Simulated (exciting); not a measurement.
**A series of single points on TiPd3**

System: TiPd3 (Pm-3m, 4 atoms in the cell).
Method: Kohn-Sham DFT of a periodic cell, PBEsol, all-electron LAPW+lo, shipped species files, no spin polarisation (exciting sodium).

The 7 runs differ only in the geometry, by an even scaling of the cell at fixed fractional positions. The structure derives from an entry of the Crystallography Open Database.

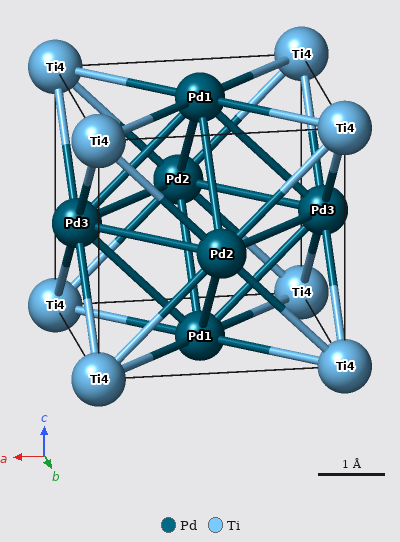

Figure 1. The structure of run 4 (ball-and-stick view of the cell of the calculation, seen at an oblique angle; atoms are numbered from 1 in the order of the input). An atom can appear more than once, as a periodic image.

## Input of run 4
```
<input>
  <title>TiPd3</title>
  <structure speciespath="./" tshift="false">
    <crystal scale="1">
      <basevect>7.218753796070 0.000000000000 0.000000000000</basevect>
      <basevect>0.000000000000 7.218753796070 0.000000000000</basevect>
      <basevect>0.000000000000 0.000000000000 7.218753796070</basevect>
    </crystal>
    <species speciesfile="Pd.xml" rmt="2.3">
      <atom coord="0.500000000000 0.500000000000 0.000000000000"/>
      <atom coord="0.500000000000 0.000000000000 0.500000000000"/>
      <atom coord="0.000000000000 0.500000000000 0.500000000000"/>
    </species>
    <species speciesfile="Ti.xml" rmt="2">
      <atom coord="0.000000000000 0.000000000000 0.000000000000"/>
    </species>
  </structure>
  <groundstate do="fromscratch" ngridk="7 7 7" rgkmax="9" gmaxvr="14" lmaxapw="10" lmaxmat="10" lmaxvr="8" xctype="GGA_PBE_SOL" stype="Fermi Dirac" swidth="0.00183747" nempty="30" ValenceRelativity="iora*" epsengy="1e-05" epspot="1e-05" maxscl="60" tforce="true" outputlevel="normal"/>
  <properties>
    <chargedensityplot>
      <plot3d>
        <box grid="20 20 20">
          <origin coord="0 0 0"/>
          <point coord="1 0 0"/>
          <point coord="0 1 0"/>
          <point coord="0 0 1"/>
        </box>
      </plot3d>
    </chargedensityplot>
    <elfplot>
      <plot3d>
        <box grid="20 20 20">
          <origin coord="0 0 0"/>
          <point coord="1 0 0"/>
          <point coord="0 1 0"/>
          <point coord="0 0 1"/>
        </box>
      </plot3d>
    </elfplot>
    <exccplot>
      <plot3d>
        <box grid="20 20 20">
          <origin coord="0 0 0"/>
          <point coord="1 0 0"/>
          <point coord="0 1 0"/>
          <point coord="0 0 1"/>
        </box>
      </plot3d>
    </exccplot>
  </properties>
</input>
```

Command:
```bash
OMP_NUM_THREADS=1 exciting_smp
```

Lattice vectors (Å) and fractional positions of run 4:
```
   3.820000    0.000000    0.000000
   0.000000    3.820000    0.000000
   0.000000    0.000000    3.820000
Pd  0.500000  0.500000  0.000000
Pd  0.500000  0.000000  0.500000
Pd  0.000000  0.500000  0.500000
Ti  0.000000  0.000000  0.000000
```

Run 3 has the same physical settings and fractional positions; its lattice vectors (Å) are:
```
   3.794362    0.000000    0.000000
   0.000000    3.794362    0.000000
   0.000000    0.000000    3.794362
```

## Results, with one run withheld

| run | volume per atom (Å³) | free energy per atom, from the lowest run given (meV) |
| --- | --- | --- |
| 1 | 13.100 | 105.49 |
| 2 | 13.378 | 64.64 |
| 3 | 13.657 | ? |
| 4 | 13.936 | 14.82 |
| 5 | 14.214 | 3.69 |
| 6 | 14.493 | 0.00 |
| 7 | 14.772 | 3.65 |

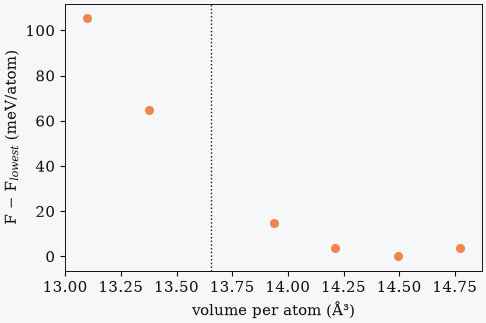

Figure 2. Free energy per atom of the runs given; the dotted line marks run 3.

Estimate the energy of run 3 from the others.

A cubic polynomial in V^(−2/3) (the Birch–Murnaghan form), fitted to the 6 runs given, misses them by at most 0.13 meV per atom. With x = V^(−2/3) − 0.17247 Å⁻², it reads F = 13.438 + 6379.4 x + 7.7429e+05 x² + 2.3631e+06 x³ (meV per atom). At run 3 it gives 34.82 meV per atom, and the run itself gives 34.80. The fit has its minimum at 14.487 Å³ per atom, where V d²F/dV² gives 207 GPa: the bulk modulus at this level, since symmetry fixes the shape and the positions.

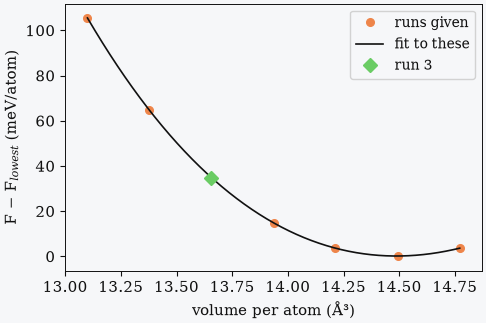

Figure 3. The fit and the withheld run.

## Some lines of the output (run 3)
```
[...]
 DOS at Fermi energy (states/Ha/cell)       :        29.24919036
 Absolute change in total energy   (target) :  0.790522E-04  ( 0.100000E-04)
 Total energy                               :    -15986.81439645
 Fermi energy                               :         0.46661220
 DOS at Fermi energy (states/Ha/cell)       :        29.24911556
 Absolute change in total energy   (target) :  0.379897E-04  ( 0.100000E-04)
 Total energy                               :    -15986.81439564
 DOS at Fermi energy (states/Ha/cell)       :        29.24915122
 Absolute change in total energy   (target) :  0.810327E-06  ( 0.100000E-04)
 Total energy                               :    -15986.81439473
 DOS at Fermi energy (states/Ha/cell)       :        29.24914630
 Absolute change in total energy   (target) :  0.910104E-06  ( 0.100000E-04)
 Total energy                               :    -15986.81439479
 DOS at Fermi energy (states/Ha/cell)       :        29.24914469
```

Wall-clock times with 4 atoms in the input: PBEsol single point, 4 min; PBEsol equation of state (6 runs), 4.1 to 5.8 min each. They ran on one thread of Intel Xeon Platinum 8375C (Ice Lake). This isn't a like-for-like benchmark. The hosts were shared with other jobs.
